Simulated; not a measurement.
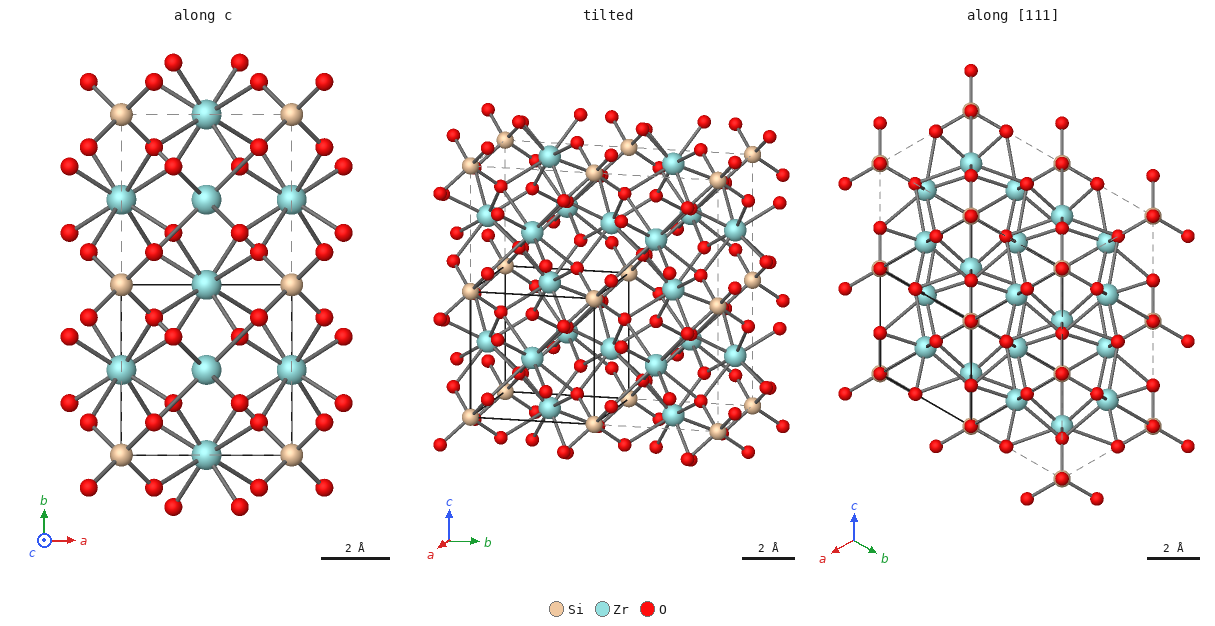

Shown here is a ball-and-stick view of the crystal, taken along the c axis, slightly off an axis and along [111]. The conventional unit cell (solid box) is repeated to 1×2×2 cells. Some neighbours outside the box are added.

The material is Zr$_{3}$SiO$_{8}$. The space group is P-43m (No. 215); the lattice is primitive cubic. Counting shared atoms by their share gives 3 Zr, 1 Si, 8 O, or 12 atoms. The Si atoms are each bonded to four O in a tetrahedral arrangement at about 1.7 Å. Each Zr atom is coordinated by eight O at about 2.1 to 2.4 Å. O takes two kinds of site: 4e with three Zr in a trigonal planar arrangement at about 2.1 Å; 4e with three Zr and one Si in a distorted tetrahedral arrangement (about 2.4 Å to Zr, 1.7 Å to Si). Some metal-metal contacts may not be counted. The bonds build a three-dimensional framework.

The model was built from a structure listed in the Materials Project, with elements exchanged, so it need not be a known form of the compound. Atoms and cell were optimised with DFT r2SCAN, scalar-relativistic, plane waves, PAW.

The r2SCAN cell relaxation behind this (12 atoms in its input) took 3.7 min of wall time on 2 threads of Arm Neoverse V2, with a peak memory of 0.71 GiB. Launch command: `dft run input.yaml --threads 2 --pin off --max-ram 5120MiB --backend cpu --events-out ev --progress --plain --runs-dir out`. The host was shared, so the time is rough. The program was a development build.
